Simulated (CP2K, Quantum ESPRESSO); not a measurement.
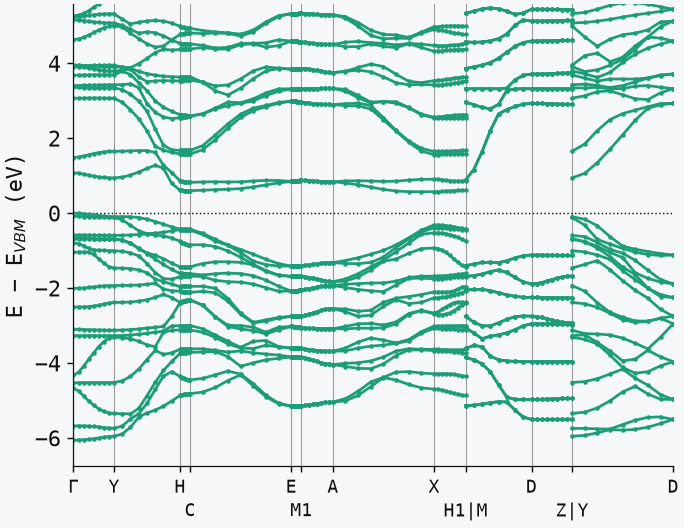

Band structure. Energies are counted from the top of the valence band.

Question: Which system does the plot belong to?
A. CuO, space group C2/c, 4 atoms in the primitive cell (a = 2.90 Å, b = 2.90 Å, c = 5.13 Å, α = 97.69°, β = 97.69°, γ = 72.31°); PBEsol
B. rocksalt MgO, space group Fm-3m, 2 atoms in the primitive cell (cubic a = 4.194 Å); r2SCAN
C. ZrSe₃, space group P2_1/m, 8 atoms in the cell (a = 5.41 Å, b = 3.75 Å, c = 9.44 Å, α = 90.00°, β = 97.48°, γ = 90.00°); SCAN

Answer: C. The bands leave a gap. The gap along this path is 0.57 eV and indirect, from the valence-band top at Γ to the conduction-band bottom at X; the smallest direct gap is 0.89 eV, at X. At C the lowest conduction band lies only 0.03 eV higher. At Y the top valence band lies only 0.09 eV lower. The top valence level at Γ is a single band, not degenerate (spin aside). The next level lies only 0.08 eV lower. The top valence band spans 1.4 eV and the lowest conduction band 2.4 eV.

Computed with CP2K: SCAN, POTENTIAL_UZH Zr GTH-SCAN-q12, Se GTH-SCAN-q6; TZVP-MOLOPT-SCAN-GTH basis, no spin polarisation, no spin-orbit coupling, 5×7×3 k mesh, Fermi-Dirac smearing of 0.01 eV.

The basis of atomic orbitals isn't converged, which shifts gaps and empty levels. Spin-orbit coupling is left out, which matters for Se. LDA, GGA and most meta-GGA functionals understate gaps. In reduced coordinates of the cell that was run, Y is (0, 0, 0.5), H is (−0.471, 0, 0.607), C is (−0.5, 0, 0.5), E is (−0.5, 0.5, 0.5), M1 is (−0.529, 0.5, 0.393), A is (−0.5, 0.5, 0), X is (−0.5, 0, 0), H1 is (−0.529, 0, 0.393), M is (−0.471, 0.5, 0.607), D is (0, 0.5, 0.5) and Z is (0, 0.5, 0).

Timing: r2SCAN band structure in Quantum ESPRESSO (2 atoms), 5.4 min on one thread. The hosts were shared, so the times are rough.
